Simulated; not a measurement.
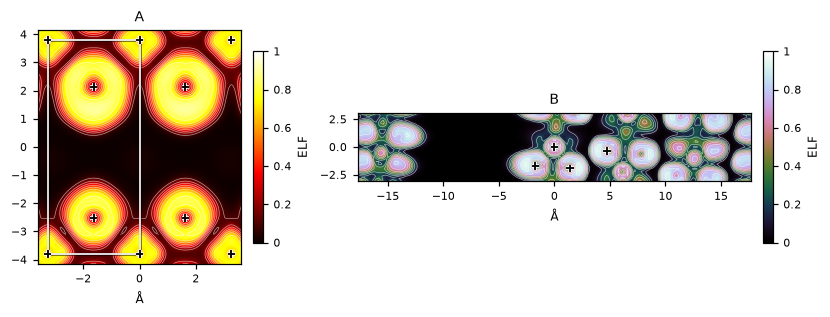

The electron localisation function of 2 systems, each on a plane through atoms (crosses mark nuclei in the plane).

These are results of DFT PBEsol, scalar-relativistic, plane waves, PAW, not measurements.

System 1: WS2, the (111) plane of the conventional cell. Space group P-3m1; a structure from a database of computed crystals, not necessarily the ambient phase.

System 2: VClO, the (010) plane of the conventional cell. Space group Pmmn; changed on purpose from its base cell (volume × 0.94, shape and atoms relaxed); spin-polarised.

Which map belongs to which system?

Answer. Panel A is system 2, VClO: the plane holds V, Cl and O. V–Cl (2.33 Å): the ELF peaks at about 0.85 in the valence shell of Cl, 0.8 Å from its nucleus, and is about 0.45 at the midpoint. Panel B is system 1, WS2: the plane holds W and S. W–S (2.40 Å): the ELF peaks at about 0.85 in the valence shell of S, 0.8 Å from its nucleus, and is about 0.50 at the midpoint.

Wall time of the runs: PBEsol cell relaxation (12 atoms), 99 s; PBEsol fixed-volume relaxation (6 atoms), 4.1 min. They ran on 2 threads of Arm Neoverse V1. Each time covers all that its run computed. The hosts were shared, and the program was a development build.
